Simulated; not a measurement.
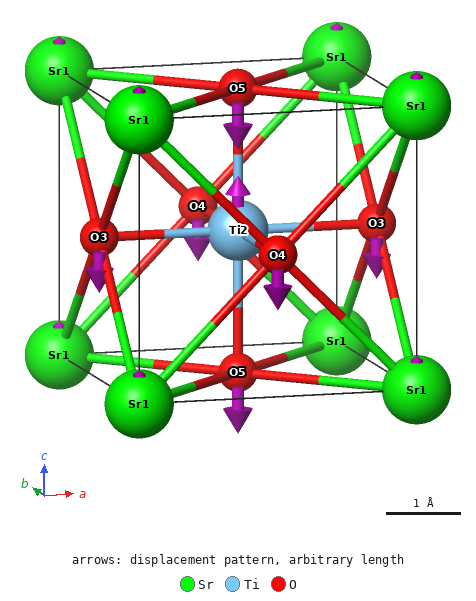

The lowest optical mode of crystalline SrTiO3, space group Pm-3m (No. 221), at the zone centre. Displacements are drawn as purple arrows; their common scale and sign are arbitrary. Style: ball-and-stick. Shown: the cell of the calculation, slightly off an axis.

Computed with DFT PBE, scalar-relativistic, plane waves, PAW.

The input:
```yaml
crystal:
  lattice:
    - [3.9364873115, 0.0, 0.0]
    - [0.0, 3.9364873115, 0.0]
    - [0.0, 0.0, 3.9364873115]
  atoms:
    - { symbol: Sr, position: [0.0, 0.0, 0.0] }
    - { symbol: Ti, position: [0.5, 0.5, 0.5] }
    - { symbol: O, position: [0.0, 0.5, 0.5] }
    - { symbol: O, position: [0.5, 0.0, 0.5] }
    - { symbol: O, position: [0.5, 0.5, 0.0] }
basis:
  ecutwfc: 420
kpoints:
  mp_grid: { grid: [8, 8, 8] }
hamiltonian:
  xc: pbe
scf:
  occupations: { method: fixed }
output:
  eigenvalues: true
phonons:
  method: dfpt
  dielectric: true
  rigid_motions: translations
  eigenvectors: true
  qmesh: [2, 2, 2]
  temperatures: { t_max: 1000, t_step: 100 }
  qpath:
    path:
      - [[0.0, 0.0, 0.0], [0.0, 0.5, 0.0], [0.5, 0.5, 0.0], [0.0, 0.0, 0.0], [0.5, 0.5, 0.5], [0.0, 0.5, 0.0]]
      - [[0.5, 0.5, 0.5], [0.5, 0.5, 0.0]]
    npoints: 8
```

Run as
```bash
dft run input.yaml --threads 1 --pin off --max-ram 2560MiB --backend cpu --events-out ev --progress --plain --runs-dir out
```

Frequencies are those without the non-analytic (LO–TO) term.

> Is the structure stable against all modes at this point?

No. This is the T₁u mode (triply degenerate; one member of the set is drawn) at 140i cm⁻¹, the lowest optical level, infrared-active by symmetry. All motion is along c; it stretches short O–Ti bonds (1.97 Å); the kinetic energy is shared as O 64 %, Ti 33 %, Sr 3 %. The frequency is imaginary, so the structure is unstable against this distortion. Freezing in the drawn pattern lowers the space group from Pm-3m to P4mm (No. 99). Its infrared intensity is 230 (D/Å)²/amu for the set.

Timing: the PBE phonon run behind this took 9.7 min of wall time on one thread of Intel Xeon at 2.7 GHz, with a peak memory of 1.3 GiB. The host was shared, and the program was a development build.
